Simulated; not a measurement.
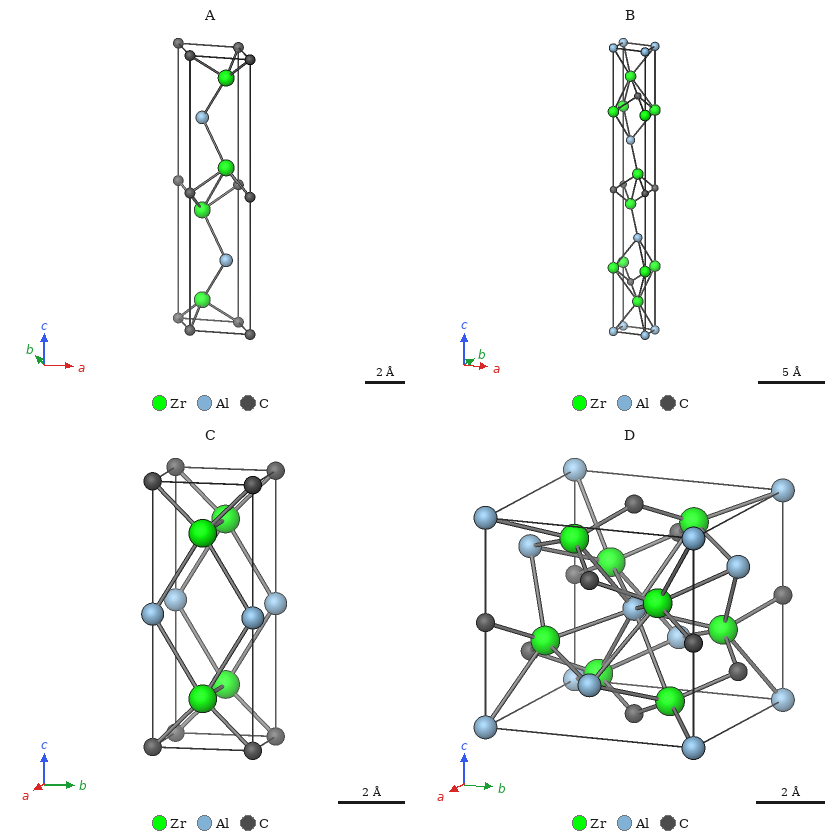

Four structures of Zr₂AlC, each relaxed to rest (conventional cells in solid outline, small ones repeated, each panel with its own scale). Method: DFT PBE, scalar-relativistic, plane waves, PAW, without spin polarisation.

> What are the structures shown?

A: 8 atoms a cell on a primitive hexagonal lattice, P6_3/mmc; B: 12 atoms a cell on a rhombohedral (trigonal R) lattice, R-3m; C: 4 atoms a cell on a primitive orthorhombic lattice, Pmmm; D: 16 atoms a cell on a body-centred tetragonal lattice, I-42d.

> Rank them by energy, lowest first.

A, then B (+25 meV/atom), D (+599 meV/atom) and C (+950 meV/atom), energies at zero smearing.

> Collect the results in a table.

| panel | structure | E − E(lowest) (meV/atom) | volume (Å³/atom) | gap (eV) |
| --- | --- | --- | --- | --- |
| A | P6_3/mmc | 0 | 17.4 | metal |
| B | R-3m | 25 | 17.4 | metal |
| D | I-42d | 599 | 17.9 | metal |
| C | Pmmm | 950 | 19.3 | metal |

Some of these may be structure types tried for this composition rather than known phases, and the most stable form need not be among them. Gaps are taken on the k-mesh or band path of each run.

Cost: 4 timed runs behind this (PBE cell relaxation; inputs of 4 to 8 atoms) took 1.7 to 4.2 min of wall time each, on one thread of Arm Neoverse V1. Launch command of the longest: `dft run input.yaml --threads 1 --pin off --max-ram 2560MiB --backend cpu --events-out ev --progress --plain --runs-dir out`. The hosts were shared, so the times are rough. The program was a development build.
